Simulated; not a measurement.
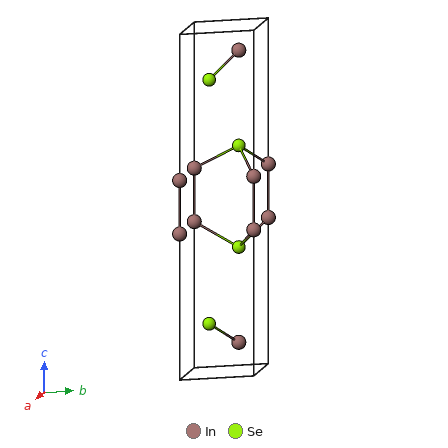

System: InSe, space group P-6m2 (No. 187). The picture shows the cell.

Starting cell:
```yaml
crystal:
  lattice:
    - [4.04733, 0.00000, 0.00000]
    - [-2.02366, 3.50509, 0.00000]
    - [0.00000, 0.00000, 18.05206]
  atoms:
    - { symbol: In, position: [0.00000, 0.00000, 0.57739] }
    - { symbol: In, position: [0.00000, 0.00000, 0.42261] }
    - { symbol: In, position: [0.33333, 0.66667, 0.92261] }
    - { symbol: In, position: [0.33333, 0.66667, 0.07739] }
    - { symbol: Se, position: [0.66667, 0.33333, 0.85300] }
    - { symbol: Se, position: [0.66667, 0.33333, 0.14700] }
    - { symbol: Se, position: [0.33333, 0.66667, 0.64702] }
    - { symbol: Se, position: [0.33333, 0.66667, 0.35298] }
```

Calculation: one atom of a crystal moved along a line, all else fixed, by plane-wave density functional theory with PAW datasets, free energies less that of the undisturbed cell; scalar-relativistic. Level: r2SCAN, no spin polarisation.

- wave cutoff: 500 eV
- k mesh: 12×12×2
- occupations: Gaussian
- smearing width: 0.05 eV
- k shift: (0, 0, 0) (mesh steps)
- start: as given
- moved atom: 5
- direction: (0, 1, 0) (Cartesian unit vector)

What does the calculation give for the energy change and force along the direction (sum over moved atoms) against displacement? The displacement takes the values −0.1000, −0.0667, −0.0333, 0.0000, 0.0167, 0.0333, 0.0500, 0.0667, 0.0833, 0.1000 Å.

The energy rises on both sides of the starting structure, which is therefore the lowest of these points. The energy change is 0.0285 eV/cell at displacement −0.1000 Å and 0.0241 eV/cell at 0.1000 Å; the lowest computed point is at displacement 0.0000 Å (0.0000 eV/cell), in a single well. The force along the direction (sum over moved atoms) falls from 0.59 eV/Å at displacement −0.1000 Å to −0.46 eV/Å at 0.1000 Å, and changes sign near 0.000 Å. The harmonic force constant k (E = k x²/2 near the start) is 5.25 eV/Å².

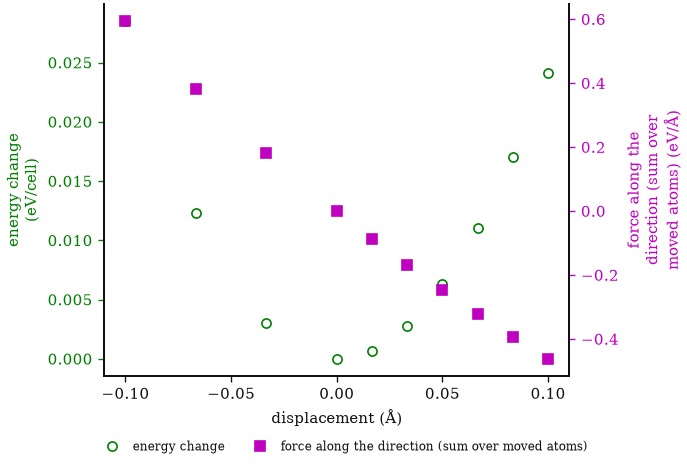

Keep in mind: reference crystal is not relaxed.

Cost: 10 of the runs behind this (r2SCAN single point; inputs of 8 atoms) needed 61 s to 2 min of wall time each (median 91 s), on 2 threads of Intel Xeon Platinum 8259CL (Skylake/Cascade Lake) or virtual AMD Turin (Zen 5). Launch command: `dft run input.yaml --threads 2 --pin off --max-ram 5120MiB --backend cpu --events-out ev --progress --plain --runs-dir out`. The hosts were shared, so the times are rough. The program was a development build.
